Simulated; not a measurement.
**AlCu: single-point calculation**

- system: AlCu (Pm-3m, 2 atoms in the cell)
- method: DFT, PBEsol, plane waves, PAW, Ueff = -5 eV on Cu d, no spin polarisation

The structure derives from a Materials Project entry. Some settings of this run were made unusual or wrong on purpose.

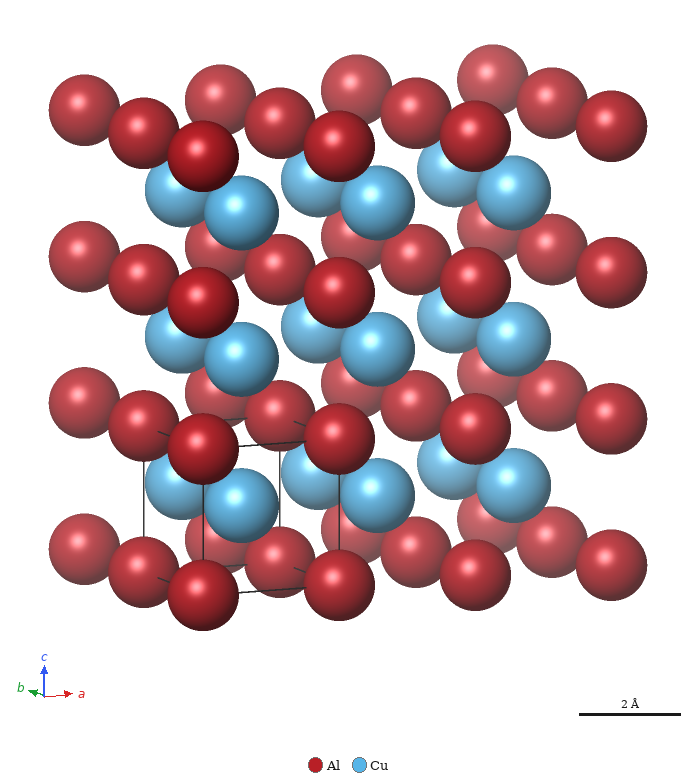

*The structure as given in the input (spheres-only view of the cell of the calculation, repeated 3 × 2 × 3, seen slightly off an axis). An atom can appear more than once, as a periodic image.*

## The input
```yaml
crystal:
  lattice:
    - [2.9560037107, 0.0, 0.0]
    - [0.0, 2.9560037107, 0.0]
    - [0.0, 0.0, 2.9560037107]
  atoms:
    - { symbol: Al, position: [0.0, 0.0, 0.0] }
    - { symbol: Cu, position: [0.5, 0.5, 0.5] }
basis:
  ecutwfc: 420
kpoints:
  mp_grid: { grid: [20, 20, 20] }
hamiltonian:
  xc: pbesol
  hubbard: { sites: [{ species: Cu, l: d, u_eff: -5.0 }] }
scf:
  occupations: { method: gaussian, width: 0.15 }
  max_iter: 75
output:
  forces: true
  eigenvalues: true
  stress: true
```

Run on 2 threads of AMD EPYC (Zen 3), 189 GiB of memory available, shared host.

Launched with:
```bash
dft run input.yaml --threads 2 --pin off --max-ram 5120MiB --backend cpu --events-out ev --progress --plain --runs-dir out
```

## Output
```
Al: projections on atomic orbitals take those of the free atom [Ne] 3s2 3p1, of charge +0.00 (hamiltonian.pseudopotentials.projection_atoms); the dataset's partial waves leave at most 3.3e-8 of an orbital's norm unspanned inside its sphere
Cu: projections on atomic orbitals take those of the free atom [Ne] 3s2 3p6 3d10 4s1, of charge +0.00 (hamiltonian.pseudopotentials.projection_atoms); the dataset's partial waves leave at most 2.0e-6 of an orbital's norm unspanned inside its sphere
Engine: dft, x86_64-unknown-linux-gnu
Pseudopotentials: kind: paw
Pseudopotential: Al, paw, valence charge 3, recommended cutoff 420 eV (normal), Al.paw
Pseudopotential: Cu, paw, valence charge 19, recommended cutoff 420 eV (normal), Cu.paw
Functional definition: PBEsol
  exchange = pbesol_x
  correlation = pbesol_c
Crystal: 2 atoms, lattice volume = 25.829 Å³
Basis set: ecut = 420 eV, 485 PW (Γ), exchange–correlation on 40×40×40 points (8 copies of the dense FFT grid, shifted against one another)
Bands: 15, of which v1, the nominal top of the filled ones, is band 11 counted from 1 (10 counted from 0)
Symmetry: 48 space group operations
Space group: Pm-3m (ITA 221), of the structure as read, at distance tolerance 3.0e-5 Å
k-points: 286 of 8000
Non-local potential: Al, projectors of the file, l = 0: 2, l = 1: 2, l = 2: 1
Non-local potential: Cu, projectors of the file, l = 0: 3, l = 1: 2, l = 2: 3, l = 3: 1
PAW form: soft (Blöchl's): semilocal exchange-correlation on the pseudo side does not see the compensation charge
PAW frozen core: Al, regenerated for the run's functional, and the local potential with it (the file was generated under x = pbe(κ = 0.804, μ = 0.2195149727645171), c = pbe(β = 0.06672455060314922))
PAW frozen core: Cu, regenerated for the run's functional, and the local potential with it (the file was generated under x = pbe(κ = 0.804, μ = 0.2195149727645171), c = pbe(β = 0.06672455060314922))
PAW one-centre angular grid: Al, 110 points (default); XC on 64 Gauss nodes
PAW one-centre angular grid: Cu, 590 points (default); XC on 64 Gauss nodes
Initial density: superposition of atomic densities (chi_scale 0.1, normalization cell, long waves kept (reshape's long-wave potential 0.00 eV rms))
Initial wavefunctions: pseudopotential atomic-orbital guess
Functional: x = pbesol(κ = 0.804, μ = 0.12345679012345678), c = pbesol(β = 0.046)
SCF iter   1: F=—  HF=-7119.699382 eV  |F-HF|=—  |Δ(HF+E_count)|=         —  Δρ=5.27e-1  dr2=5.14e1  ethr=3.10e-3  ⟨swp⟩=4.1  Hψ=19081  notcnv=0
preconditioner: auto → none  [metal: Δε(μ)=0.008 eV  Ē_g=7.402 eV  σ=0.150 eV  W_gap=0.03  n_scr=6 (ndim 8)  ℏωp=27.3 eV  f_vac=0.000  D(μ)=1.81/eV (n_scr^D=18)  sad-step TF]
SCF iter   2: F=—  HF=-7125.203617 eV  |F-HF|=—  |Δ(HF+E_count)|=    5.50e0  Δρ=4.50e-1  dr2=2.62e1  ethr=3.10e-3  ⟨swp⟩=4.0  Hψ=16873  notcnv=0  defer=4
SCF iter   3: F=—  HF=-7114.830787 eV  |F-HF|=—  |Δ(HF+E_count)|=    1.04e1  Δρ=1.14e-1  dr2=1.90e0  ethr=3.10e-3  ⟨swp⟩=3.2  Hψ=13715  notcnv=0  defer=28
SCF iter   4: F=—  HF=-7114.463741 eV  |F-HF|=—  |Δ(HF+E_count)|=   3.67e-1  Δρ=1.08e-2  dr2=2.59e-2  ethr=3.10e-3  ⟨swp⟩=2.0  Hψ=9382  notcnv=0  defer=21
SCF iter   5: F=—  HF=-7114.489640 eV  |F-HF|=—  |Δ(HF+E_count)|=   2.59e-2  Δρ=2.96e-2  dr2=1.48e-1  ethr=1.18e-4  ⟨swp⟩=2.0  Hψ=9471  notcnv=0  defer=21
SCF iter   6: F=—  HF=-7114.469770 eV  |F-HF|=—  |Δ(HF+E_count)|=   1.99e-2  Δρ=3.89e-3  dr2=3.36e-3  ethr=1.18e-4  ⟨swp⟩=2.0  Hψ=6937  notcnv=0  defer=21
SCF iter   7: F=—  HF=-7114.469355 eV  |F-HF|=—  |Δ(HF+E_count)|=   4.16e-4  Δρ=2.32e-3  dr2=1.07e-3  ethr=1.53e-5  ⟨swp⟩=1.0  Hψ=5721  notcnv=0  defer=21
SCF iter   8: F=—  HF=-7114.469186 eV  |F-HF|=—  |Δ(HF+E_count)|=   1.69e-4  Δρ=2.60e-4  dr2=1.25e-5  ethr=4.88e-6  ⟨swp⟩=1.6  Hψ=4949  notcnv=0  defer=21
SCF iter   9: F=—  HF=-7114.469174 eV  |F-HF|=—  |Δ(HF+E_count)|=   1.18e-5  Δρ=8.33e-5  dr2=1.37e-6  ethr=5.70e-8  ⟨swp⟩=1.6  Hψ=4742  notcnv=0  defer=21
SCF iter  10: F=-7114.469174 eV  HF=-7114.469174 eV  |F-HF|=1.29e-8  |Δ(HF+E_count)|=   2.13e-7  Δρ=8.19e-6  dr2=1.23e-8  ethr=4.55e-10  ⟨swp⟩=3.4  Hψ=15303  notcnv=0
SCF 1 converged in 10 iterations: F = -7114.469174 eV  dr2 = 1.23e-8
  greatest PAW one-centre occupation: 1.000 electrons in one spin orbital (limit 2), on the Cu atom at site 1 (counted from 0), in its partial waves of l = 0
```

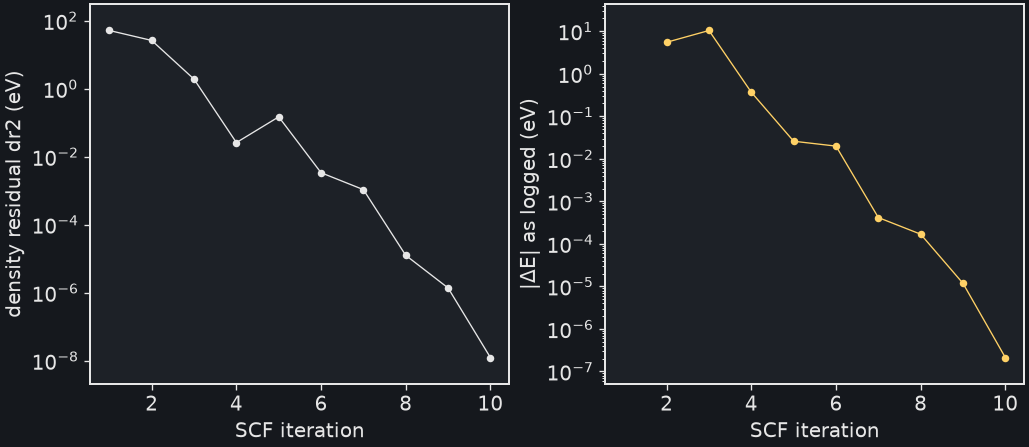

*Convergence of the self-consistent field: density residual dr2 and size of the energy change against the SCF iteration.*

The residual comes down, with one marked jump up, by a factor of about 6, at step 5.

```
SCF converged after 10 iterations
Free energy (F): -7114.469174 eV
Harris-Foulkes:  -7114.469174 eV  (|F-HF|=1.29e-8)
Internal energy: -7114.461727 eV  (E = F + TS)
E sigma→0 (E₀):  -7114.465450 eV
Entropy (-TS):   -0.007447 eV (-3.723 meV/atom)
Fermi energy:    13.795521 eV
--- Per-component energies (eV) ---
  E_band       = -413.293284
  E_kinetic    = 323.763116
  E_local      = -5126.414610  (includes V_loc(G=0)·N_el)
  E_nonlocal   = 391.111087
  E_hartree    = 2280.093587
  E_xc         = -130.378490
  E_vxc        = -147.129968  (∫ρ·V_xc dr)
  E_hubbard    = -0.959496  (on-site DFT+U / exact-exchange correction)
  E_vhub       = 22.076038  (the Hubbard potential's part of the band-sum identity)
  E_paw        = -2072.275731  (= ΣΔE_a)
  E_vpaw       = -436.897092  (= ΣTr[D̂ρ^β])
  E_aug_tail   = 0.000303  (compensation charges beyond the density's cutoff)
  E_ewald      = -2779.626834
  E_core_change = 0.225341  (= ΣΔE_core)
  E_smearing   = -0.007447  (= −TS)
  E_closure    = 0.000000  (closes the sum)
  Σ components = -7114.469174   (vs F -7114.469174, Δ=0.00e0)
--- Forces (eV/Å), atoms counted from 1 ---
  atom   1  Al    -0.00000000    -0.00000000    -0.00000000
  atom   2  Cu     0.00000000    -0.00000000    -0.00000000
  max |Σ_I F_I| component: 1.16e-28 eV/Å
--- Stress (GPa, compression-positive) ---
       -0.403984      -0.000000       0.000000
        0.000000      -0.403984       0.000000
       -0.000000       0.000000      -0.403984
  P = ⅓ Tr σ = -0.4040 GPa (-4.040 kbar)
--- Band table (eV; the first three rows and the last of 286) ---
  k-point 0: bands = ["-101.0859", "-58.5696", "-58.5696", "-58.5696", "1.8182", "10.2800", "10.2800", "11.1345", "11.1345", "11.1345", "17.5757", "17.5757", "17.5757", "19.9689", "19.9689"]
  k-point 1: bands = ["-101.0859", "-58.5698", "-58.5696", "-58.5696", "1.8618", "10.2744", "10.2862", "11.1214", "11.1214", "11.1358", "16.9843", "17.6290", "17.6290", "19.9852", "20.4945"]
  k-point 2: bands = ["-101.0858", "-58.5704", "-58.5695", "-58.5695", "1.9924", "10.2527", "10.3043", "11.0842", "11.0842", "11.1394", "15.8812", "17.7867", "17.7867", "20.0341", "21.3602"]
  k-point 285: bands = ["-101.0845", "-58.5772", "-58.5772", "-58.5772", "9.3356", "9.3356", "9.3356", "11.6889", "11.6889", "14.2213", "14.2213", "14.2213", "15.8977", "16.1464", "16.1464"]
Occupation matrices written to [file]
```

## What the run reported

```tsv
quantity	value
outcome	converged
space group (tolerance 0.01 Å)	Pm-3m (221)
electrons treated	22
free energy	−7114.4692 eV
Fermi energy	13.796 eV
gap on the k-point mesh	none (metallic)
pressure	−0.40 GPa
largest force (length of the vector)	under 0.001 eV/Å
wall time	13 s (CPU time 24 s)
peak memory	0.45 GiB
```

## Diagnosis

A setting was made wrong on purpose: an enormous or negative U (`hamiltonian.hubbard`). Such a U lies far outside the physical range. The run converged all the same; its numbers are those of the faulty input and shouldn't be used.
